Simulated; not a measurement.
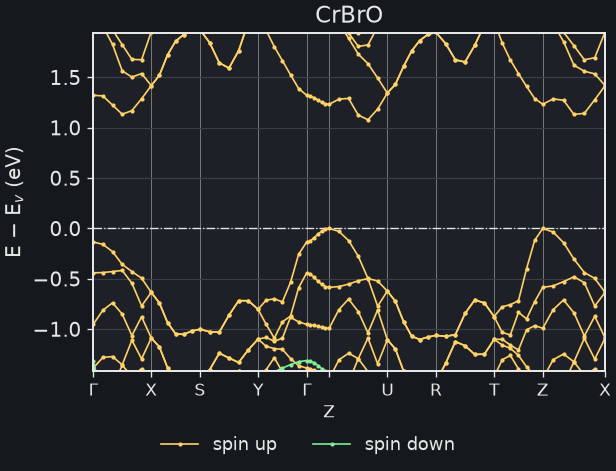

Band structure. Energies are counted from the top of the valence band. The path runs straight from each named point to the next. The path has few k points, so lines between them are rough.

What lattice type does the k path imply?

Answer. A primitive orthorhombic lattice: the path Γ–X–S–Y–Γ–Z–U–R–T–Z–X runs through the special points of its Brillouin zone.

The material is CrBrO, space group Pmmn, 6 atoms in the cell.

Level of theory: DFT with r2SCAN, PAW plane waves, spin-polarised, 5×6×3 k mesh, Fermi-Dirac smearing of 0.12 eV.

Is there a gap? Give its size, its kind and where the band edges lie.

Answer. The bands leave a gap. The gap along this path is 1.08 eV and indirect, from the valence-band top at Z to the conduction-band bottom between Z and U; the smallest direct gap is 1.23 eV, at Z. The top filled level has spin up and the bottom empty one spin up.

The atoms aren't at rest in this cell (largest force 1.0 eV/Å), so the relaxed material can differ.

Time and hardware: the run behind this (6 atoms in its input) took 1.8 min of wall time on one thread (processor not recorded). The program was a development build.
